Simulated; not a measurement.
**Run report: ZrO₂, single-point calculation**

- system: ZrO₂ (3 atoms in the cell)
- method: DFT PBE, scalar-relativistic, plane waves, PAW, PAW set soft_1, no spin polarisation

The structure derives from an entry of the Crystallography Open Database. Figures and captions count atoms from 1; the log counts them from 0 in places.

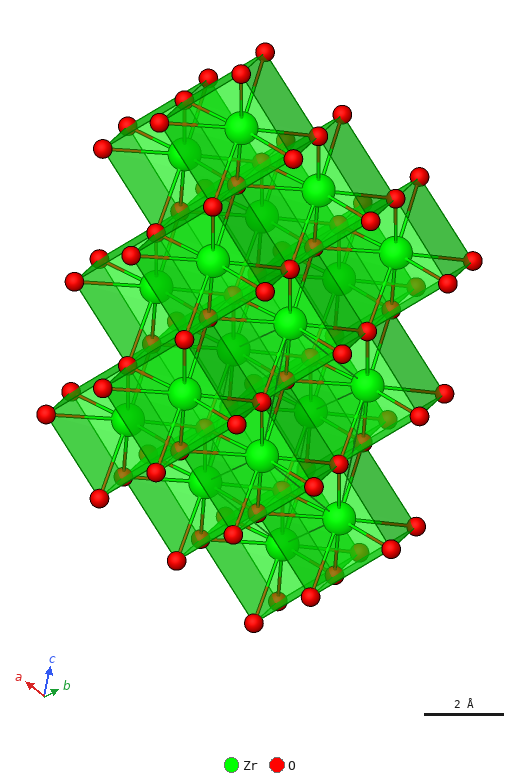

**Figure 1.** The structure (polyhedral view of the cell of the calculation, repeated 2 × 1 × 2, seen at an oblique angle; polyhedra are completed across the faces of the cell).

## Key numbers

- outcome: converged
- space group (tolerance 0.01 Å): Cm (8)
- electrons treated: 24
- free energy: −5323.8359 eV
- Fermi energy: 13.529 eV
- gap on the k-point mesh: 3.30 eV
- pressure: 0.68 GPa
- largest force (length of the vector): 0.495 eV/Å
- hardware: 1 thread of Arm Neoverse N1, 98 GiB of memory available, shared host
- wall time: 24 s
- peak memory: 0.37 GiB

## Input
```yaml
crystal:
  lattice:
    - [0.0, 2.5580533556, 2.5580533556]
    - [2.5580533556, 0.0, 2.5580533556]
    - [2.5580533556, 2.5580533556, 0.0]
  atoms:
    - { symbol: Zr, position: [-0.0038805682, 0.0038805682, 0.0038805682] }
    - { symbol: O, position: [0.2559811106, 0.2338549106, 0.2440188894] }
    - { symbol: O, position: [0.7661450894, 0.7440188894, 0.7338549106] }
basis:
  ecutwfc: 520.0
kpoints:
  mp_grid: { grid: [8, 8, 8] }
hamiltonian:
  xc: pbe
  pseudopotentials: { kind: paw, paw: { folder: soft_1 } }
scf:
  occupations: { method: gaussian, width: 0.05 }
output:
  forces: true
  stress: true
  eigenvalues: true
  write_density: true
  write_potential: true
  elf: true
  volumetric_format: npy
```

Launch command:
```bash
dft run input.yaml --threads 1 --pin off --max-ram 2048MiB --backend cpu --events-out ev --progress --plain --runs-dir out
```

## What the program printed
```
Engine: dft, aarch64-unknown-linux-gnu
Pseudopotentials: kind: paw
Pseudopotential: Zr, paw, valence charge 12, recommended cutoff 420 eV (normal), [file]
Pseudopotential: O, paw, valence charge 6, recommended cutoff 420 eV (normal), [file]
Functional definition: PBE
  parameter kappa = 0.804
  parameter beta = 0.06672455060314922
  exchange = pbe_x(kappa = kappa, mu = beta*pi^2/3)
  correlation = pbe_c(beta = beta)
Crystal: 3 atoms, lattice volume = 33.478 Å³
Basis set: ecut = 520 eV, 893 PW (Γ), exchange–correlation on 54×54×54 points (8 copies of the dense FFT grid, shifted against one another)
Bands: 16, of which v1, the nominal top of the filled ones, is band 12 counted from 1 (11 counted from 0)
Symmetry: 2 space group operations
Space group: Cm (ITA 8), of the structure as read, at distance tolerance 3.2e-5 Å
k-points: 150 of 512 (time reversal used)
Non-local potential: Zr, projectors of the file, l = 0: 3, l = 1: 2, l = 2: 2, l = 3: 1
Non-local potential: O, projectors of the file, l = 0: 2, l = 1: 2, l = 2: 1
PAW form: soft (Blöchl's): semilocal exchange-correlation on the pseudo side does not see the compensation charge
PAW one-centre angular grid: Zr, 590 points (default); XC on 64 Gauss nodes
PAW one-centre angular grid: O, 110 points (default); XC on 64 Gauss nodes
Initial density: superposition of atomic densities (chi_scale 0.1, normalization cell, long waves kept (reshape's long-wave potential 0.00 eV rms))
Initial wavefunctions: pseudopotential atomic-orbital guess
Functional: x = pbe(κ = 0.804, μ = 0.2195149727645171), c = pbe(β = 0.06672455060314922)
SCF iter   1: F=—  HF=-5323.912490 eV  |F-HF|=—  |Δ(HF+E_count)|=         —  Δρ=5.81e-2  dr2=1.11e0  ethr=3.10e-3  ⟨swp⟩=6.0  Hψ=11648  notcnv=0
preconditioner: auto → none  [insulator: Δε(μ)=3.720 eV  Ē_g=17.341 eV  σ=0.050 eV  W_gap=1.00  n_scr=14 (ndim 8)  ℏωp=30.1 eV  f_vac=0.000  D(μ)=0.00/eV (n_scr^D=0)  ε∞_Penn≈4.0]
SCF iter   2: F=—  HF=-5323.796108 eV  |F-HF|=—  |Δ(HF+E_count)|=   1.16e-1  Δρ=2.51e-2  dr2=1.32e-1  ethr=3.10e-3  ⟨swp⟩=3.0  Hψ=5386  notcnv=0
SCF iter   3: F=—  HF=-5323.832950 eV  |F-HF|=—  |Δ(HF+E_count)|=   3.68e-2  Δρ=6.16e-3  dr2=1.22e-2  ethr=5.50e-4  ⟨swp⟩=2.0  Hψ=3001  notcnv=0
SCF iter   4: F=—  HF=-5323.835881 eV  |F-HF|=—  |Δ(HF+E_count)|=   2.93e-3  Δρ=5.56e-4  dr2=4.22e-5  ethr=5.07e-5  ⟨swp⟩=2.3  Hψ=3694  notcnv=0
SCF iter   5: F=—  HF=-5323.835944 eV  |F-HF|=—  |Δ(HF+E_count)|=   6.34e-5  Δρ=1.30e-4  dr2=1.45e-6  ethr=1.76e-7  ⟨swp⟩=2.5  Hψ=4284  notcnv=0
SCF iter   6: F=-5323.835947 eV  HF=-5323.835947 eV  |F-HF|=5.54e-9  |Δ(HF+E_count)|=   2.21e-6  Δρ=9.19e-6  dr2=1.91e-8  ethr=4.17e-10  ⟨swp⟩=10.8  Hψ=18971  notcnv=0
SCF 1 converged in 6 iterations: F = -5323.835947 eV  dr2 = 1.91e-8
  greatest PAW one-centre occupation: 0.997 electrons in one spin orbital (limit 2), on the Zr atom at site 0 (counted from 0), in its partial waves of l = 0
SCF converged after 6 iterations
Free energy (F): -5323.835947 eV
Harris-Foulkes:  -5323.835947 eV  (|F-HF|=5.54e-9)
Internal energy: -5323.835947 eV  (E = F + TS)
E sigma→0 (E₀):  -5323.835947 eV
Fermi energy:    13.528633 eV
--- Per-component energies (eV) ---
  E_band       = -67.934480
  E_kinetic    = 654.944110
  E_local      = -1125.758602  (includes V_loc(G=0)·N_el)
  E_nonlocal   = 176.177946
  E_hartree    = 387.532031
  E_xc         = -300.042786
  E_vxc        = -368.357977  (∫ρ·V_xc dr)
  E_paw        = -3288.504192  (= ΣΔE_a)
  E_vpaw       = -180.005966  (= ΣTr[D̂ρ^β])
  E_aug_tail   = 0.000398  (compensation charges beyond the density's cutoff)
  E_ewald      = -1828.184851
  E_smearing   = -0.000000  (= −TS)
  E_closure    = 0.000000  (closes the sum)
  Σ components = -5323.835947   (vs F -5323.835947, Δ=0.00e0)
--- Forces (eV/Å), atoms counted from 1 ---
  atom   1  Zr    -0.33532403    -0.07402924     0.00000000
  atom   2  O      0.16767298     0.03700781     0.46418470
  atom   3  O      0.16767298     0.03700781    -0.46418470
  max |Σ_I F_I| component: 2.19e-5 eV/Å
--- Stress (GPa, compression-positive) ---
        0.591778       1.516051       0.000000
        1.516051       0.610963       0.000000
        0.000000       0.000000       0.841783
  P = ⅓ Tr σ = 0.6815 GPa (6.815 kbar)
--- Band table (eV; the first three rows and the last of 150) ---
  k-point 0: bands = ["-36.2861", "-14.1077", "-14.1051", "-14.1051", "-6.2704", "-3.7835", "6.6636", "6.7106", "6.7804", "11.2228", "11.3232", "11.3242", "15.1764", "15.3035", "18.2881", "20.8818"]
  k-point 1: bands = ["-36.2797", "-14.2130", "-14.1165", "-14.1151", "-6.0546", "-3.9350", "6.8326", "6.8915", "7.1473", "10.8720", "11.0229", "11.0612", "15.4557", "15.5660", "18.7138", "20.5415"]
  k-point 2: bands = ["-36.2642", "-14.4537", "-14.1408", "-14.1389", "-5.5806", "-4.2159", "7.2305", "7.2618", "8.1126", "10.1733", "10.5227", "10.5369", "15.8505", "15.9517", "18.4885", "20.2415"]
  k-point 149: bands = ["-36.2282", "-14.8000", "-14.2763", "-14.2696", "-4.9328", "-4.2265", "6.0209", "8.6951", "8.7584", "10.2062", "10.4665", "11.8808", "15.6062", "16.5073", "17.5481", "18.7725"]
```

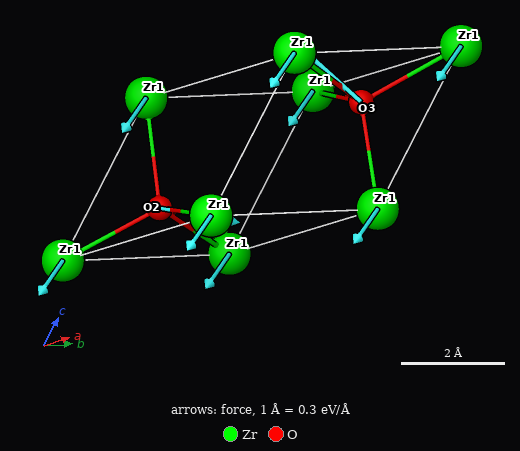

**Figure 2.** Forces on the atoms as teal arrows (ball-and-stick view of the cell of the calculation, seen at an oblique angle; atoms are numbered from 1 in the order of the input). The largest act on O2, O3 (0.49 eV/Å); Zr1 (0.34 eV/Å). The geometry is not a stationary point of this energy.

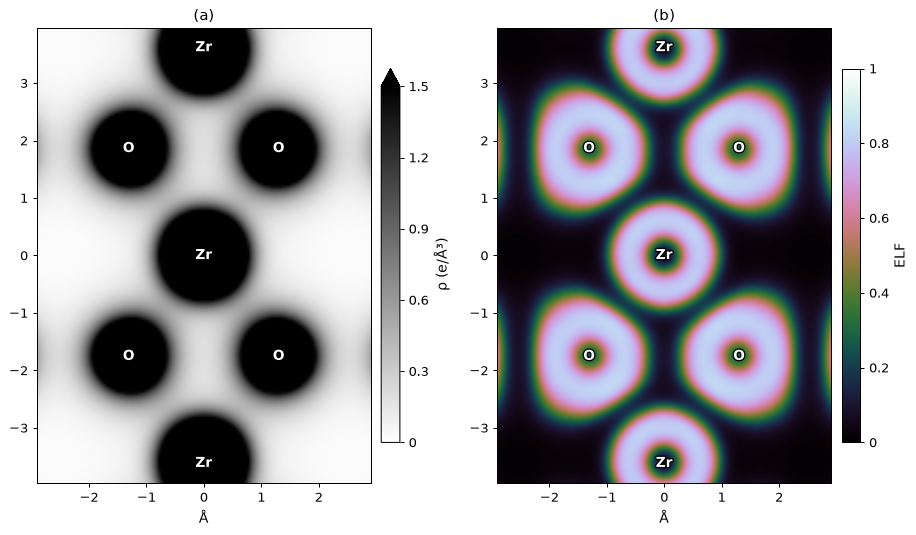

**Figure 3.** (a) valence electron density; (b) ELF on the (100) plane of the conventional cell. Zr–O (2.28 Å): ρ at the midpoint is about 0.44 e/Å³; the ELF peaks at about 0.85 in the valence shell of O, 0.6 Å from its nucleus, and drops to about 0.15 between the two atoms. Away from the nuclei the density in this plane falls to 0.02 e/Å³ at its lowest. The strong features right at Zr lie inside the PAW spheres (semicore, d or f shells) and say nothing about bonding. The fields are those of the smooth PAW valence density.
